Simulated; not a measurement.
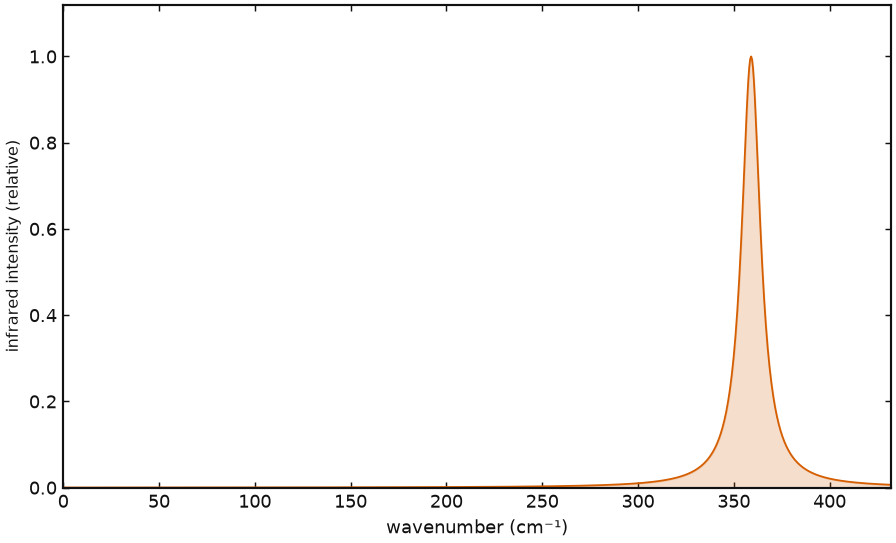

Figure. Infrared spectrum of the zone-centre phonons for BaF₂, space group Fm-3m (No. 225). Lines are broadened by Lorentzians of 12 cm⁻¹ full width; the spectrum is scaled to its strongest line. These are zero-field (TO) frequencies; inactive modes don't show.

The strongest infrared line is at 359.0 cm⁻¹, the only infrared-active level.

How it was computed, with an electronic-structure code: infrared-active and silent optical phonons at the zone centre of an insulator with atoms at rest in the given cell, intensity summed over the level, zero macroscopic field, imaginary frequencies are negative; PAW. Level: LDA, no spin polarisation.

wave cutoff 420 eV; k mesh 8×8×8; occupations fixed; pressure 40 GPa.

Starting cell:
```cif
data_structure
_symmetry_space_group_name_H-M 'P 1'
_symmetry_Int_Tables_number 1
_cell_length_a 3.8880
_cell_length_b 3.8880
_cell_length_c 3.8880
_cell_angle_alpha 60.000
_cell_angle_beta 60.000
_cell_angle_gamma 60.000
_cell_volume 41.56
loop_
_atom_site_label
_atom_site_type_symbol
_atom_site_fract_x
_atom_site_fract_y
_atom_site_fract_z
_atom_site_occupancy
Ba1 Ba 0.00000 0.00000 0.00000 1
F1 F 0.25000 0.25000 0.25000 1
F2 F 0.75000 0.75000 0.75000 1
```

The LDA phonon run behind this needed 60 s on one thread of Arm Neoverse N1, with a peak memory of 0.58 GiB. The command was `dft run input.yaml --threads 1 --pin off --max-ram 1228MiB --backend cpu --events-out ev --progress --plain --runs-dir out`. The host was shared, and the program was a development build.
